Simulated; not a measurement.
System: Co, space group P6_3/mmc, 4 atoms in the cell.

```cif
data_structure
_symmetry_space_group_name_H-M 'P 1'
_symmetry_Int_Tables_number 1
_cell_length_a 2.4706
_cell_length_b 2.4706
_cell_length_c 8.0882
_cell_angle_alpha 90.000
_cell_angle_beta 90.000
_cell_angle_gamma 120.000
_cell_volume 42.75
loop_
_atom_site_label
_atom_site_type_symbol
_atom_site_fract_x
_atom_site_fract_y
_atom_site_fract_z
_atom_site_occupancy
Co1 Co 0.66667 0.33333 0.75000 1
Co2 Co 0.00000 0.00000 0.50000 1
Co3 Co 0.33333 0.66667 0.25000 1
Co4 Co 0.00000 0.00000 0.00000 1
```

Computed with an electronic-structure code: PBEsol, all-electron LAPW, collinear spin, ferromagnetic start, no spin-orbit coupling, 12×12×4 k mesh in the self-consistent step, Fermi-Dirac smearing of 0.05 eV.

What will the density of states look like?

It is a metal. The density of states at the Fermi level is about 3.5 per eV and cell (mean within 0.25 eV), or 0.88 per atom. At the Fermi level spin up gives about 0.65 and spin down about 2.9 states per eV, a polarisation (up − down)/(up + down) of about −0.6. The two spin channels differ: the cell has a net moment of 6.6 μB, with spin up in the majority.

The density of states comes from the program's own step for it, whose mesh and broadening can differ from those of the self-consistent step. The run ends ferromagnetic, with 6.59 μB a cell. The k mesh is thin for a metal, so its Fermi level is uncertain. The cell is at −6 GPa in this functional.

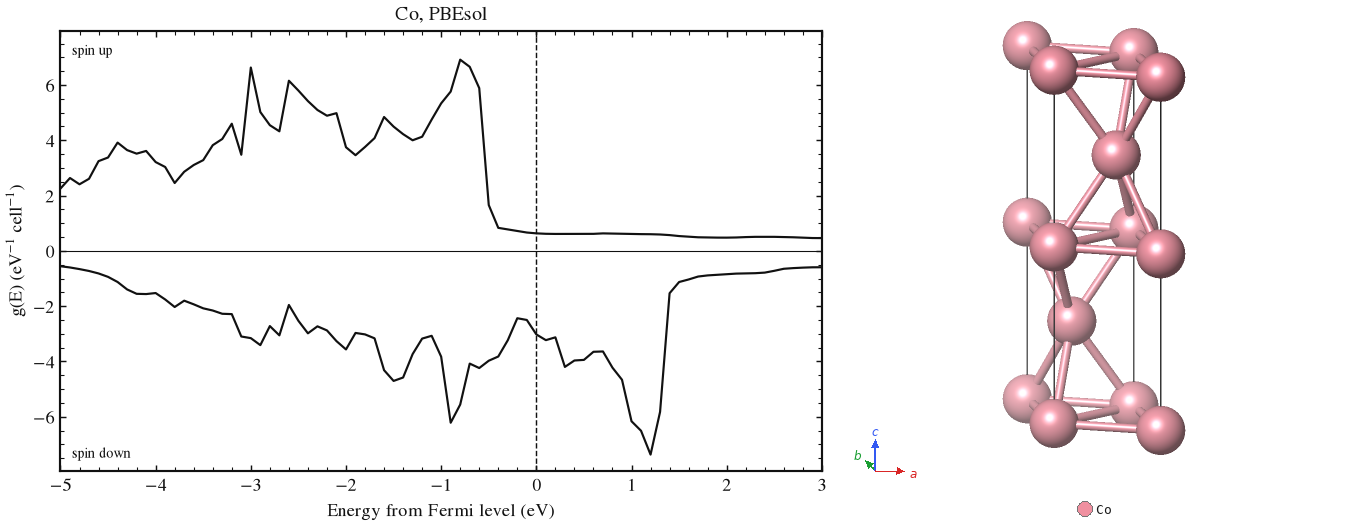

Density of states, beside the structure. Energies are counted from the Fermi level. Spin-down states are drawn negative.

Time and hardware: the run behind this (4 atoms in its input) needed 15 s (wall time) on 4 threads of Intel Xeon 6975P-C (Granite Rapids), with a peak memory of 0.87 GiB. Launch command: `dft run input.yaml --threads 4 --pin off --max-ram 12288MiB --backend cpu --events-out ev --progress --plain --runs-dir out`. The host was shared, and the program was a development build.
